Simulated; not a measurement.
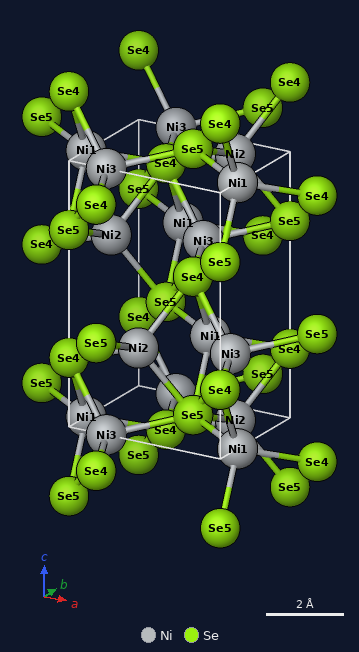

The starting point is solid Ni$_{3}$Se$_{2}$ (set up in R32). Style: ball-and-stick. Shown: the conventional cell (3 times the calculation's cell), slightly off an axis. Lengths and directions refer to the drawn axes.

These are results of DFT PBEsol, scalar-relativistic, plane waves, PAW, not measurements. Set-up: plane-wave cutoff 420 eV; k-point mesh 12 × 12 × 12; occupations gaussian; smearing width 0.1 eV; no spin polarisation.

Now this is done to it. Equal strain along all axes, −2.0 %, is applied. The cell is then held and the atoms relaxed.

Q: Predict the response.

A: Energy change: +22.3 meV per atom. The pressure goes from 0.0 to 8.9 GPa. The principal stresses (compression positive) are 8.1 GPa along c and 9.4 GPa across it. It is metallic before and after. The volume changes by −5.9 %, with a = b 5.936 → 5.818 Å (−2.0 %), c 7.123 → 6.981 Å (−2.0 %). The largest moves relative to the cell, 0.039 Å, are those of Se4 and Se5. Se5 goes along −c. By element the largest moves are Se 0.039 Å, Ni 0.008 Å. Near-neighbour distances before and after: Ni–Se 2.337 → 2.286 Å, Ni–Se 2.364 → 2.342 Å. The space group stays R32 (No. 155).

Drawn alike, the variant:

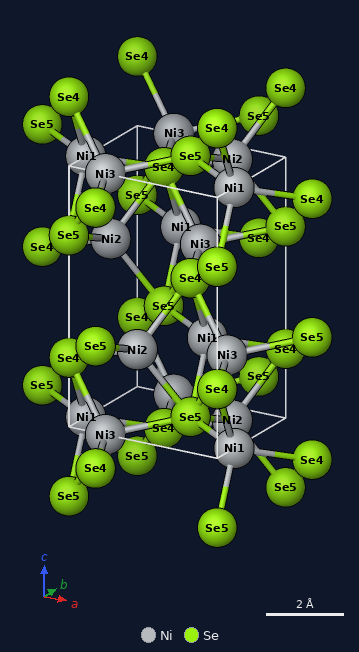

Limits of the set-up: an element that often carries a moment was run without spin polarisation.

Wall times with 5 atoms in the input, where recorded: PBEsol single point, 59 s; PBEsol relaxation, 3.5 min. They ran on one thread of Arm Neoverse V2. Launch command: `dft run input.yaml --threads 1 --pin off --max-ram 2560MiB --backend cpu --events-out ev --progress --plain --runs-dir out`. This isn't a like-for-like benchmark. The hosts were shared, and the program was a development build.
